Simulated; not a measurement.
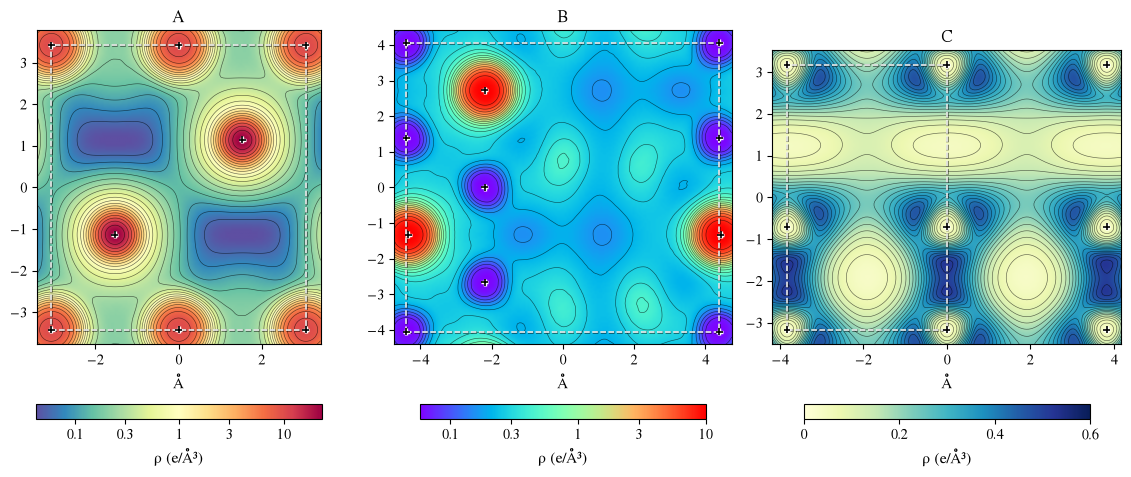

The valence pseudo-density of 3 systems, each on a plane through atoms (crosses mark nuclei in the plane).

Level of theory: DFT r2SCAN, scalar-relativistic, plane waves, PAW.

System 1: Si, the (100) plane of the conventional cell. Space group P3m1; a structure from a database of computed crystals, not necessarily the ambient phase; changed on purpose from its base cell (atom 1 (Si) moved -0.090 A along Cartesian [0 0 1]); not relaxed (largest force 1.2 eV/Å).

System 2: Al₂Ru, the (101) plane of the conventional cell. Space group C2; a structure from a database of computed crystals, not necessarily the ambient phase; changed on purpose from its base cell (atom 5 (Ru) moved -0.050 A along Cartesian [0 0 1]); not relaxed (largest force 0.8 eV/Å); computed without spin polarisation.

```cif
data_structure
_symmetry_space_group_name_H-M 'P 1'
_symmetry_Int_Tables_number 1
_cell_length_a 4.7067
_cell_length_b 8.7829
_cell_length_c 4.6319
_cell_angle_alpha 90.000
_cell_angle_beta 120.536
_cell_angle_gamma 90.000
_cell_volume 164.92
loop_
_atom_site_label
_atom_site_type_symbol
_atom_site_fract_x
_atom_site_fract_y
_atom_site_fract_z
_atom_site_occupancy
Al1 Al 0.67095 0.75000 0.84191 1
Al2 Al 0.17095 0.25000 0.84191 1
Al3 Al 0.32905 0.75000 0.15809 1
Al4 Al 0.82905 0.25000 0.15809 1
Al5 Al 0.32905 0.50000 0.65809 1
Al6 Al 0.82905 0.00000 0.65809 1
Al7 Al 0.67095 0.50000 0.34191 1
Al8 Al 0.17095 0.00000 0.34191 1
Ru1 Ru 0.00000 0.75569 0.50000 1
Ru2 Ru 0.50000 0.25569 0.50000 1
Ru3 Ru 0.00000 0.50000 0.00000 1
Ru4 Ru 0.50000 0.00000 0.00000 1
```

System 3: TiSb, the (110) plane of the conventional cell. Space group P6₃/mmc; changed on purpose from its base cell (volume × 0.94, shape and atoms relaxed); computed pressure about 7 GPa in this cell; computed without spin polarisation.

```
CELL_PARAMETERS angstrom
3.95152 0.00000 0.00000
-1.97576 3.42212 0.00000
0.00000 0.00000 6.12337
ATOMIC_POSITIONS crystal
Ti 0.00000 0.00000 0.00000
Ti 0.00000 0.00000 0.50000
Sb 0.33333 0.66667 0.25000
Sb 0.66667 0.33333 0.75000
```

> Match each panel to its system.

Panel A is system 3, TiSb: the plane holds Ti and Sb. Ti–Sb (2.75 Å): ρ at the midpoint is about 0.33 e/Å³. Panel B is system 2, Al₂Ru: the plane holds Al and Ru. Al–Ru (2.53 Å): ρ is about 0.41 e/Å³ halfway. Panel C is system 1, Si: the plane holds Si. Si–Si (2.46 Å): the density is about 0.5 e/Å³ at the midpoint.

Wall time of the runs: r2SCAN fixed-volume relaxation (4 atoms), 90 s on one thread of Arm Neoverse V2; r2SCAN single point (2 runs, 4 to 6 atoms), 37 s to 6.5 min each on one thread of Arm Neoverse N1. Launch command: `dft run input.yaml --threads 1 --pin off --max-ram 2560MiB --backend cpu --events-out ev --progress --plain --runs-dir out`. This isn't a like-for-like benchmark. The hosts were shared, and the program was a development build.
